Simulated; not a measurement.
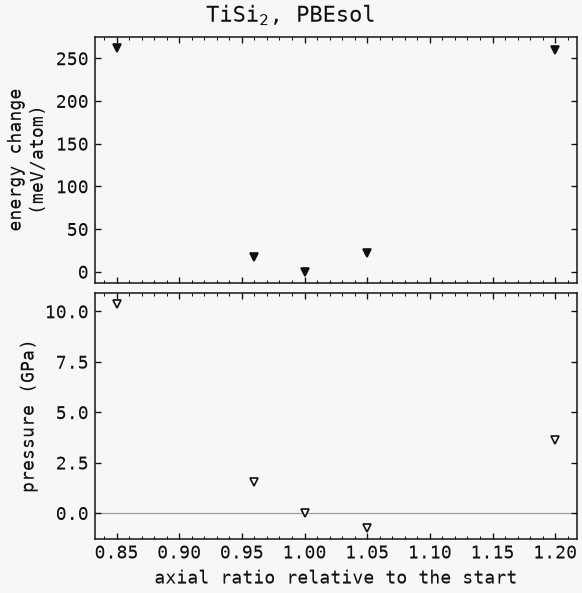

The figure shows the energy change and pressure against relative axial ratio for TiSi₂, space group Fddd (No. 70).

Structure:
```xyz
6
Lattice="0.0000 4.0911 4.2480 2.3809 0.0000 4.2480 2.3809 4.0911 0.0000" Properties=species:S:1:pos:R:3 pbc="T T T"
Ti    3.5713    6.1366    6.3721
Ti    2.3809    4.0911    4.2480
Si    1.1904    0.7050    2.1240
Si    1.1904    3.3860    2.1240
Si    2.3809    1.3405    4.2480
Si    2.3809    6.8416    4.2480
```

Calculation: deformation of a crystal at fixed volume, lengths along the axis scaled against those across it, fractional coordinates fixed, by plane-wave density functional theory with PAW datasets, free energies less that of the undisturbed cell, pressure positive in compression; scalar-relativistic. Level: PBEsol, no spin polarisation.

```
       setting                              value
   wave cutoff                             420 eV
        k mesh                           14×14×14
   occupations                           Gaussian
smearing width                            0.15 eV
       k shift             (0, 0, 0) (mesh steps)
         start                            relaxed
          path                              axial
axis direction  (0, 0, 1) (Cartesian unit vector)
```

The points at relative axial ratio 0.92 and 1.10 are left out of the plot. What values does the calculation give there?

| axial ratio relative to the start | energy change (meV/atom) | pressure (GPa) |
| --- | --- | --- |
| 0.92 | 70 | 3.9 |
| 1.10 | 81 | −0.2 |

Note: the atomic fractions, and in a volume scan the shape, are frozen while scaling, which makes layered, chain and framework solids too stiff.

Timing: 7 of the runs behind this (PBEsol single point; inputs of 6 atoms) took 48 to 68 s of wall time each (median 50 s), on one thread of Arm Neoverse V2. Launch command: `dft run input.yaml --threads 1 --pin off --max-ram 2560MiB --backend cpu --events-out ev --progress --plain --runs-dir out`. The hosts were shared with other jobs. The program was a development build.
